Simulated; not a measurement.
System: Na$_{3}$GaF$_{6}$.

Space group Fm-3m. The cell comes from a database of computed structures, not from a measurement.

The calculation's input:

```
crystal:
  lattice:
    - [0.0, 4.097236, 4.097236]
    - [4.097236, 0.0, 4.097236]
    - [4.097236, 4.097236, 0.0]
  atoms:
    - { symbol: Na, position: [0.75, 0.75, 0.75] }
    - { symbol: Na, position: [0.25, 0.25, 0.25] }
    - { symbol: Na, position: [0.5, 0.5, 0.5] }
    - { symbol: Ga, position: [0.0, 0.0, 0.0] }
    - { symbol: F, position: [0.767021, 0.232979, 0.232979] }
    - { symbol: F, position: [0.232979, 0.232979, 0.767021] }
    - { symbol: F, position: [0.232979, 0.767021, 0.767021] }
    - { symbol: F, position: [0.232979, 0.767021, 0.232979] }
    - { symbol: F, position: [0.767021, 0.232979, 0.767021] }
    - { symbol: F, position: [0.767021, 0.767021, 0.232979] }
basis:
  ecutwfc: 420
  fft_grid_basis: typed
kpoints:
  mp_grid: { grid: [6, 6, 6] }
hamiltonian:
  xc: pbe
scf:
  occupations: { method: gaussian, width: 0.05 }
output:
  forces: true
  stress: true
  eigenvalues: true
  bader: true
  write_density: true
  volumetric_format: npy
  elf: true
```

Command:

```sh
dft run input.yaml --threads 2 --pin off --max-ram 4096MiB --backend cpu --events-out ev --progress --plain --runs-dir out
```

The picture shows the conventional cell (a = 8.19 Å, b = 8.19 Å, c = 8.19 Å, α = 90.00°, β = 90.00°, γ = 90.00°).

Level of theory: DFT PBE, scalar-relativistic, plane waves, PAW.

Q: Predict the deformation density (crystal less neutral atoms): where will charge gather?

A: F–Ga (1.91 Å): Δρ is +0.03 e/Å³ at the midpoint (close to a masked core, so read it with care).
F–Na (2.19 Å): Δρ is +0.006 e/Å³ at the midpoint (close to a masked core, so read it with care).
Ga–Na (3.55 Å): Δρ is −0.03 e/Å³ at the midpoint.
Na–Na (3.55 Å): Δρ is −0.02 e/Å³ at the midpoint.
Over the whole cell, outside the masked cores, the largest gain lies at the edge of the masked core of F, and the largest loss lies at the edge of the masked core of Ga.
The rearranged charge, half the integral of |Δρ|, is about 0.21 e an atom.
Bader charges: Na +0.92, Ga +2.10 and F −0.81 e.

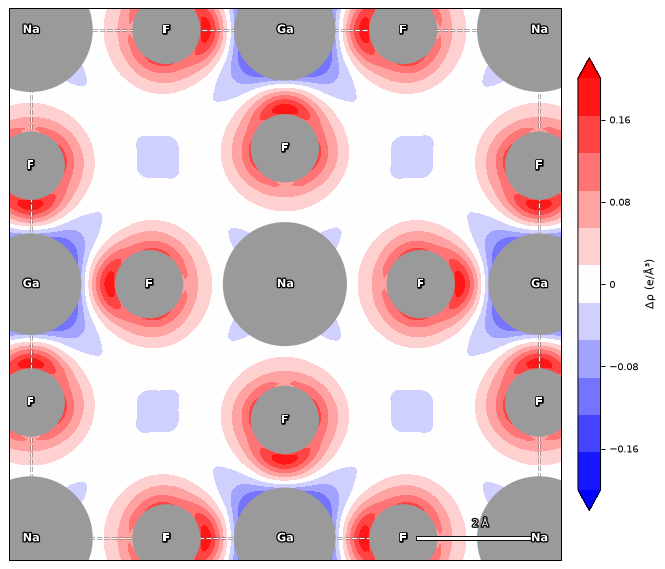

Computed deformation density: a map on the (010) plane of the conventional cell, with grey discs over the atomic cores.

Cores are masked to 1.0 Å (Na), 0.8 Å (Ga) and 0.6 Å (F).

Core electrons are frozen (PAW), so the fields are smoothed inside the atomic spheres.

Time and hardware: the run behind this (10 atoms in its input) took 23 s (wall time) on 2 threads of Arm Neoverse V2, with a peak memory of 0.45 GiB. The host was shared, so the time is rough. The program was a development build.
